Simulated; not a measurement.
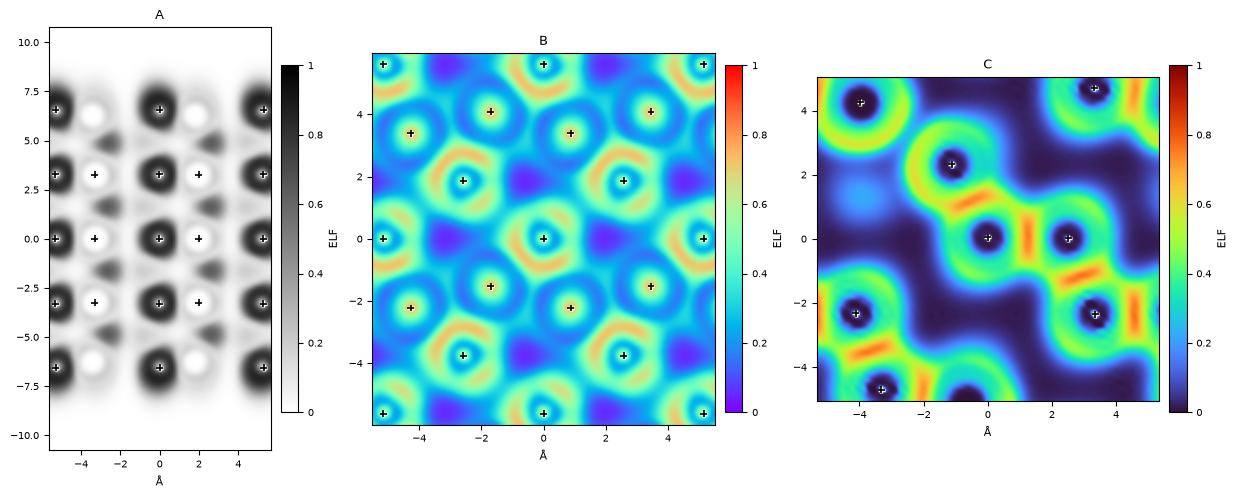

The electron localisation function of 3 systems, each on a plane through atoms (crosses mark nuclei in the plane).

Level of theory: DFT PBE, scalar-relativistic, plane waves, PAW.

System 1: Ge₃₀Sb (cell with a defect), the (010) plane of the calculation cell. Computed without spin polarisation.

```cif
data_structure
_symmetry_space_group_name_H-M 'P 1'
_symmetry_Int_Tables_number 1
_cell_length_a 9.9785
_cell_length_b 9.9785
_cell_length_c 9.9785
_cell_angle_alpha 109.471
_cell_angle_beta 109.471
_cell_angle_gamma 109.471
_cell_volume 764.84
loop_
_atom_site_label
_atom_site_type_symbol
_atom_site_fract_x
_atom_site_fract_y
_atom_site_fract_z
_atom_site_occupancy
Ge1 Ge 0.00000 0.99729 0.00058 1
Ge2 Ge 0.75599 0.49660 0.74902 1
Ge3 Ge 0.00000 0.74974 0.25026 1
Ge4 Ge 0.74729 0.25000 0.00058 1
Ge5 Ge 0.00000 0.49931 0.50658 1
Ge6 Ge 0.75069 0.00069 0.25727 1
Ge7 Ge 0.50026 0.75026 0.75052 1
Ge8 Ge 0.49061 0.49401 0.99303 1
Ge9 Ge 0.75340 0.75939 0.50242 1
Ge10 Ge 0.24660 0.00599 0.74902 1
Ge11 Ge 0.49974 0.25000 0.25026 1
Ge12 Ge 0.50939 0.00340 0.50242 1
Ge13 Ge 0.24401 0.74061 0.99303 1
Ge14 Ge 0.25271 0.50271 0.25329 1
Ge15 Ge 0.24931 0.25000 0.50658 1
Ge16 Ge 0.75241 0.25000 0.25311 1
Ge17 Ge 0.78227 0.03227 0.53013 1
Ge18 Ge 0.50216 0.50359 0.25066 1
Ge19 Ge 0.75143 0.74784 0.74850 1
Ge20 Ge 0.49992 0.25000 0.50233 1
Ge21 Ge 0.74641 0.49857 0.99707 1
Ge22 Ge 0.49784 0.00143 0.74850 1
Ge23 Ge 0.25359 0.75216 0.25066 1
Ge24 Ge 0.24759 0.49759 0.50070 1
Ge25 Ge 0.50008 0.75008 0.00240 1
Ge26 Ge 0.00000 0.00241 0.25311 1
Ge27 Ge 0.21773 0.25000 0.74786 1
Ge28 Ge 0.24857 0.99641 0.99707 1
Ge29 Ge 0.00000 0.74992 0.50233 1
Ge30 Ge 0.00000 0.46773 0.74786 1
Sb1 Sb 0.00000 0.25000 0.95291 1
```

System 2: SiNi, the (010) plane of the conventional cell. Space group Pnma; computed without spin polarisation.

System 3: ZnO (slab), the (010) plane of the calculation cell, a cut from vacuum to vacuum. 

```
CELL_PARAMETERS angstrom
5.29327 0.00000 0.00000
0.00000 5.68024 0.00000
0.00000 0.00000 28.11794
ATOMIC_POSITIONS crystal
Zn 0.47485 0.12649 0.27539
Zn 0.97485 0.87351 0.27539
O 0.62645 0.82754 0.26661
O 0.12645 0.17246 0.26661
Zn 0.50281 0.66045 0.32319
Zn 0.00281 0.33955 0.32319
O 0.62450 0.32986 0.32484
O 0.12450 0.67014 0.32484
Zn 0.50227 0.16451 0.38405
Zn 0.00227 0.83549 0.38405
O 0.62313 0.83081 0.38294
O 0.12313 0.16919 0.38294
Zn 0.50334 0.66658 0.44145
Zn 0.00334 0.33342 0.44145
O 0.62399 0.33295 0.44176
O 0.12399 0.66705 0.44176
Zn 0.50265 0.16615 0.50000
Zn 0.00265 0.83385 0.50000
O 0.62355 0.83276 0.50000
O 0.12355 0.16724 0.50000
Zn 0.50334 0.66658 0.55855
Zn 0.00334 0.33342 0.55855
O 0.62399 0.33295 0.55824
O 0.12399 0.66705 0.55824
Zn 0.50227 0.16451 0.61595
Zn 0.00227 0.83549 0.61595
O 0.62313 0.83081 0.61706
O 0.12313 0.16919 0.61706
Zn 0.50281 0.66045 0.67681
Zn 0.00281 0.33955 0.67681
O 0.62450 0.32986 0.67516
O 0.12450 0.67014 0.67516
Zn 0.47485 0.12649 0.72461
Zn 0.97485 0.87351 0.72461
O 0.62645 0.82754 0.73339
O 0.12645 0.17246 0.73339
```

**Which map belongs to which system?**

Panel A is system 3, ZnO: the plane holds O and Zn. Zn–O (2.01 Å): the ELF peaks at about 0.85 in the valence shell of O, 0.6 Å from its nucleus, and is about 0.25 at the midpoint: no localised pair shows between them. Panel B is system 2, SiNi: the plane holds Si and Ni. Si–Ni (2.29 Å): the ELF peaks at about 0.70 in the valence shell of Si, 0.9 Å from its nucleus, and is about 0.50 at the midpoint. Panel C is system 1, Ge₃₀Sb: the plane holds Ge and Sb. Ge–Ge (2.50 Å): the ELF peaks at about 0.75 between the atoms.

Wall-clock times: PBE cell relaxation (8 atoms), 49 s on 4 threads; PBE relaxation (2 runs, 31 to 36 atoms), 3 to 5.6 min each on 4 to 8 threads. They ran on various Arm Neoverse and Intel Xeon processors. Launch command of the longest: `dft run input.yaml --threads 4 --pin off --max-ram 10240MiB --backend cpu --events-out ev --progress --plain --runs-dir out`. Each time covers all that its run computed. The hosts were shared with other jobs. The program was a development build.
